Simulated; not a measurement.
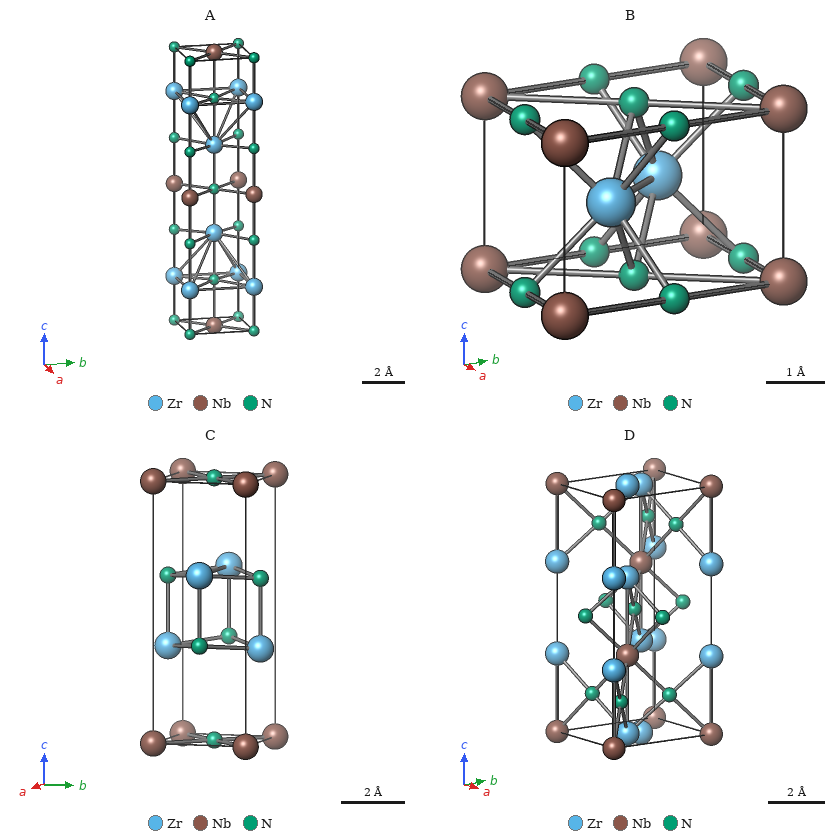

Four structures of Zr2NbN3, each relaxed to rest (conventional cells in solid outline, small ones repeated, each panel with its own scale). Method: DFT PBE, scalar-relativistic, plane waves, PAW, without spin polarisation.

Question: Name the structure in each panel.

Answer: A: 12 atoms a cell on a body-centred tetragonal lattice, I4/mmm; B: 6 atoms a cell on a primitive hexagonal lattice, P6/mmm; C: 6 atoms a cell on a primitive tetragonal lattice, P-4m2; D: 18 atoms a cell on a rhombohedral (trigonal R) lattice, R-3m.

Question: Which of these is lowest in energy, and how far above it do the others lie?

Answer: A, then C (+380 meV/atom), B (+476 meV/atom) and D (+820 meV/atom), energies at zero smearing.

Question: Collect the results in a table.

Answer:
| panel | structure | E − E(lowest) (meV/atom) | volume (Å³/atom) | gap (eV) |
| --- | --- | --- | --- | --- |
| A | I4/mmm | 0 | 11.7 | metal |
| C | P-4m2 | 380 | 13.5 | metal |
| B | P6/mmm | 476 | 12.9 | metal |
| D | R-3m | 820 | 13.8 | metal |

Some of these may be structure types tried for this composition rather than known phases, and the most stable form need not be among them. Gaps are taken on the k-mesh, the band path or extra points of each run.

Cost: 4 timed runs behind this (PBE cell relaxation; inputs of 6 atoms) needed 36 s to 5.2 min of wall time each, on 1 to 2 threads of Intel Xeon 6975P-C (Granite Rapids) or Intel Xeon Platinum 8175M (Skylake/Cascade Lake). The hosts were shared with other jobs. The program was a development build.
